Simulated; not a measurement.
## Ti3Al5: 6 runs along one coordinate

System: Ti3Al5 (Amm2, 8 atoms in the cell).
Method: DFT PBEsol, scalar-relativistic, plane waves, PAW, no spin polarisation.

The 6 runs differ only in the geometry, by a shift of atoms along one path in a fixed cell. The shift s is measured from run 4: Al8 moves along the Cartesian direction (0.71, 0.71, 0.00), and Ti1, Ti2, Ti3, Al4, Al5, Al6 and Al7 with it in fixed proportion. The structure derives from a Materials Project entry.

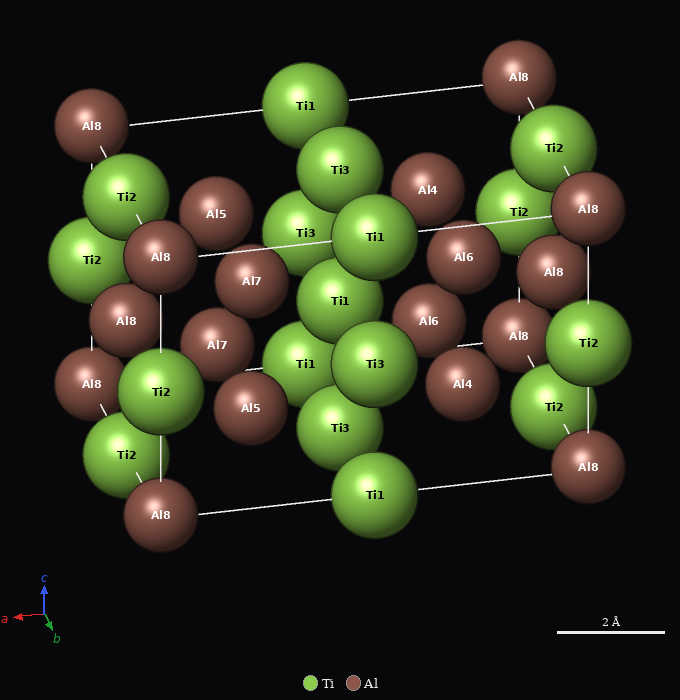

Figure 1. The structure of run 4 (spheres-only view of the cell 2 times as large as that of the calculation, set on its symmetry axes, seen at an oblique angle; atoms are numbered from 1 in the order of the input). An atom can appear more than once, as a periodic image.

### Input of run 4
```yaml
crystal:
  lattice:
    - [3.88329512, 0.0, 0.0]
    - [0.0, 3.88329512, 0.0]
    - [0.0, 0.0, 8.2968849545]
  atoms:
    - { symbol: Ti, position: [-0.0032089464, -0.0032089464, 0.5] }
    - { symbol: Ti, position: [0.4925191393, 0.4925191393, 0.0] }
    - { symbol: Ti, position: [0.5048650578, 0.5048650578, 0.5] }
    - { symbol: Al, position: [-0.0090463587, 0.5073847487, 0.2523516174] }
    - { symbol: Al, position: [-0.0090463587, 0.5073847487, 0.7476483826] }
    - { symbol: Al, position: [0.5073847487, -0.0090463587, 0.2523516174] }
    - { symbol: Al, position: [0.5073847487, -0.0090463587, 0.7476483826] }
    - { symbol: Al, position: [0.0136567031, 0.0136567031, 0.0] }
basis:
  ecutwfc: 420
kpoints:
  mp_grid: { grid: [10, 10, 6] }
hamiltonian:
  xc: pbesol
scf:
  occupations: { method: gaussian, width: 0.15 }
output:
  forces: true
  stress: true
  eigenvalues: true
```

Command:
```bash
dft run input.yaml --threads 2 --pin off --max-ram 5120MiB --backend cpu --events-out ev --progress --plain --runs-dir out
```

Lattice vectors (Å) and fractional positions of run 4:
```
   3.883295    0.000000    0.000000
   0.000000    3.883295    0.000000
   0.000000    0.000000    8.296885
Ti -0.003209 -0.003209  0.500000
Ti  0.492519  0.492519  0.000000
Ti  0.504865  0.504865  0.500000
Al -0.009046  0.507385  0.252352
Al -0.009046  0.507385  0.747648
Al  0.507385 -0.009046  0.252352
Al  0.507385 -0.009046  0.747648
Al  0.013657  0.013657  0.000000
```

Run 5 differs from it as follows:
```diff
-    - { symbol: Ti, position: [-0.0032089464, -0.0032089464, 0.5] }
-    - { symbol: Ti, position: [0.4925191393, 0.4925191393, 0.0] }
-    - { symbol: Ti, position: [0.5048650578, 0.5048650578, 0.5] }
-    - { symbol: Al, position: [-0.0090463587, 0.5073847487, 0.2523516174] }
-    - { symbol: Al, position: [-0.0090463587, 0.5073847487, 0.7476483826] }
-    - { symbol: Al, position: [0.5073847487, -0.0090463587, 0.2523516174] }
-    - { symbol: Al, position: [0.5073847487, -0.0090463587, 0.7476483826] }
-    - { symbol: Al, position: [0.0136567031, 0.0136567031, 0.0] }
+    - { symbol: Ti, position: [-0.0048134195, -0.0048134195, 0.5] }
+    - { symbol: Ti, position: [0.488778709, 0.488778709, 0.0] }
+    - { symbol: Ti, position: [0.5072975867, 0.5072975867, 0.5] }
+    - { symbol: Al, position: [-0.013569538, 0.511077123, 0.2523516174] }
+    - { symbol: Al, position: [-0.013569538, 0.511077123, 0.7476483826] }
+    - { symbol: Al, position: [0.511077123, -0.013569538, 0.2523516174] }
+    - { symbol: Al, position: [0.511077123, -0.013569538, 0.7476483826] }
+    - { symbol: Al, position: [0.0204850547, 0.0204850547, 0.0] }
```

### Results, with one run withheld

| run | shift s of Al8 (Å) | free energy per atom, from the lowest run given (meV) | pressure (GPa) | force along the path (eV/Å) |
| --- | --- | --- | --- | --- |
| 1 | −0.3750 | 208.70 | 5.06 | 12.755 |
| 2 | −0.2250 | 44.97 | 1.21 | 5.280 |
| 3 | −0.0375 | 0.00 | 0.07 | −1.238 |
| 4 | 0.0000 | 8.76 | 0.29 | −2.509 |
| 5 | 0.0375 | ? | ? | ? |
| 6 | 0.1500 | 109.45 | 2.78 | −8.590 |

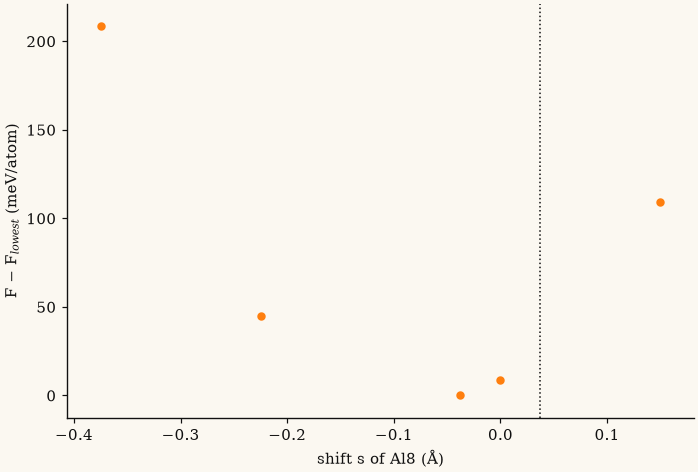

Figure 2. Free energy per atom of the runs given; the dotted line marks run 5.

What should run 5 give?

A cubic polynomial in the coordinate, fitted to the 5 runs given, misses them by at most 0.76 meV per atom. With x = s + 0.0975, it reads F = −4.0926 − 81.59 x + 2317.3 x² − 545.97 x³ (meV per atom). At run 5 it gives 25.78 meV per atom, and the run itself gives 23.62. The slope of the fit gives a force −dF/ds of −4.114 eV/Å along the path (summed over the atoms that move), and the printed forces give −3.845 eV/Å. The fit has its minimum at s = −0.0798 Å. The fit misses that run by 2.16 meV per atom.

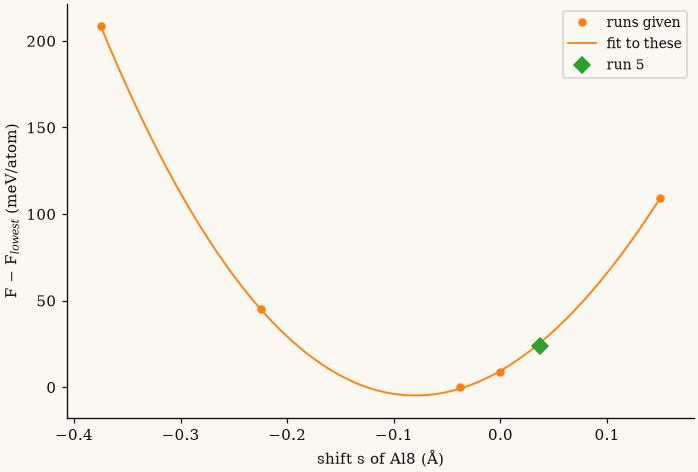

Figure 3. The fit and the withheld run.

### Output, shortened to warnings, some set-up lines, iterations and results (run 5)
```
Basis set: ecut = 420 eV, 2483 PW (Γ), exchange–correlation on 54×54×120 points (8 copies of the dense FFT grid, shifted against one another)
Symmetry: 4 space group operations
k-points: 124 of 600 (time reversal used)
Initial density: superposition of atomic densities (neutral atoms: chi_scale 0, normalization atom), corrected by the library's trained network
[...]
SCF iter   1: F=—  HF=-10047.527261 eV  |F-HF|=—  |Δ(HF+E_count)|=         —  Δρ=1.27e-2  dr2=6.31e-1  ethr=1.77e-3  ⟨swp⟩=6.6  Hψ=19610  notcnv=0
SCF iter   2: F=—  HF=-10047.494434 eV  |F-HF|=—  |Δ(HF+E_count)|=   3.28e-2  Δρ=5.69e-3  dr2=1.49e-1  ethr=1.24e-3  ⟨swp⟩=1.9  Hψ=5483  notcnv=0  defer=19
SCF iter   3: F=—  HF=-10047.485067 eV  |F-HF|=—  |Δ(HF+E_count)|=   9.37e-3  Δρ=7.34e-4  dr2=8.54e-4  ethr=2.92e-4  ⟨swp⟩=2.0  Hψ=4292  notcnv=0  defer=19
SCF iter   4: F=—  HF=-10047.484954 eV  |F-HF|=—  |Δ(HF+E_count)|=   1.13e-4  Δρ=1.74e-4  dr2=1.25e-4  ethr=1.67e-6  ⟨swp⟩=2.0  Hψ=5259  notcnv=0  defer=19
SCF iter   5: F=—  HF=-10047.484936 eV  |F-HF|=—  |Δ(HF+E_count)|=   1.81e-5  Δρ=4.33e-5  dr2=3.94e-6  ethr=2.44e-7  ⟨swp⟩=2.0  Hψ=4994  notcnv=0  defer=19
SCF iter   6: F=—  HF=-10047.484933 eV  |F-HF|=—  |Δ(HF+E_count)|=   2.94e-6  Δρ=1.23e-5  dr2=2.40e-7  ethr=7.72e-9  ⟨swp⟩=2.2  Hψ=6056  notcnv=0  defer=195
SCF iter   7: F=-10047.484933 eV  HF=-10047.484933 eV  |F-HF|=4.76e-9  |Δ(HF+E_count)|=   4.70e-8  Δρ=2.50e-6  dr2=7.33e-9  ethr=1.96e-10  ⟨swp⟩=9.2  Hψ=16921  notcnv=0
SCF 1 converged in 7 iterations: F = -10047.484933 eV  dr2 = 7.33e-9
SCF converged after 7 iterations
Free energy (F): -10047.484933 eV
Harris-Foulkes:  -10047.484933 eV  (|F-HF|=4.76e-9)
Internal energy: -10047.426658 eV  (E = F + TS)
E sigma→0 (E₀):  -10047.455796 eV
Entropy (-TS):   -0.058275 eV (-7.284 meV/atom)
Fermi energy:    10.592278 eV
--- Per-component energies (eV) ---
  E_band       = -471.090365
  E_kinetic    = 940.924055
  E_local      = -3684.927382  (includes V_loc(G=0)·N_el)
  E_nonlocal   = 83.483801
  E_hartree    = 1619.033343
  E_xc         = -490.964703
  E_vxc        = -515.310181  (∫ρ·V_xc dr)
  E_paw        = -5344.087990  (= ΣΔE_a)
  E_vpaw       = -533.330394  (= ΣTr[D̂ρ^β])
  E_aug_tail   = 0.000334  (compensation charges beyond the density's cutoff)
  E_ewald      = -3171.401963
  E_core_change = 0.513848  (= ΣΔE_core)
  E_smearing   = -0.058275  (= −TS)
  E_closure    = -0.000000  (closes the sum)
  Σ components = -10047.484933   (vs F -10047.484933, Δ=0.00e0)
--- Forces (eV/Å), atoms counted from 1 ---
  atom   1  Ti     0.33450646     0.33450646     0.00000000
  atom   2  Ti     0.80177071     0.80177071     0.00000000
  atom   3  Ti    -0.50324530    -0.50324530     0.00000000
  atom   4  Al     0.54121507    -0.44705407    -0.03060446
  atom   5  Al     0.54121507    -0.44705407     0.03060446
  atom   6  Al    -0.44705407     0.54121507    -0.03060446
  atom   7  Al    -0.44705407     0.54121507     0.03060446
  atom   8  Al    -0.82135414    -0.82135414     0.00000000
  max |Σ_I F_I| component: 2.75e-7 eV/Å
--- Stress (GPa, compression-positive) ---
        1.015937      -0.056463       0.000000
       -0.056463       1.015937       0.000000
        0.000000       0.000000      -0.018213
  P = ⅓ Tr σ = 0.6712 GPa (6.712 kbar)
```

Time and hardware: 6 timed runs behind this (PBEsol single point; inputs of 8 atoms) took 18 to 20 s of wall time each (median 19 s), on 2 threads of Intel Xeon Platinum 8375C (Ice Lake). The hosts were shared, so the times are rough. The program was a development build.
